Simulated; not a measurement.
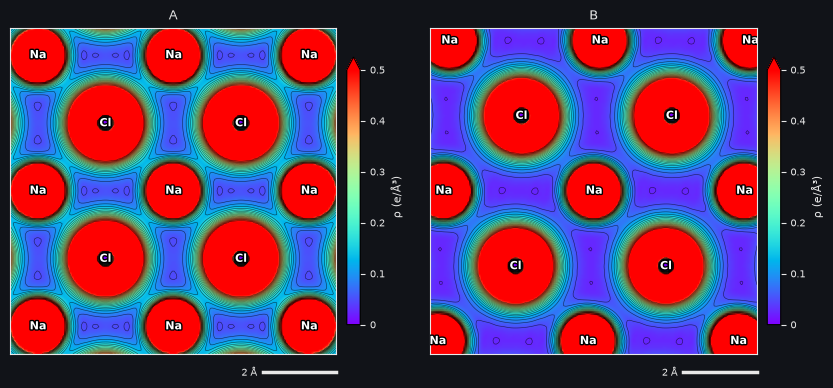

NaCl. The valence charge density (pseudo) of two cells that differ in size and shape, on the (101) plane of each (indices in the axes of the calculation cell), at one length scale and on one colour scale: B has 23.6 Å³ an atom and A 17.7.

The calculation used DFT PBE, scalar-relativistic, plane waves, PAW.

### What does the compression do to the bonding and the properties?

From the larger cell to the smaller, the shortest Na–Cl contact goes from 2.83 to 2.61 Å, and the density at its midpoint from 0.13 to 0.2 e/Å³; the pressure goes from −0.4 to 12 GPa; the Kohn–Sham gap goes from 4.9 eV to 6.2 eV.

Timing: of two timed runs behind this (PBE single point), the shorter needed 1.4 s of wall time and the longer 2.3 s, on one thread of Arm Neoverse V2. Shared hosts; development build.
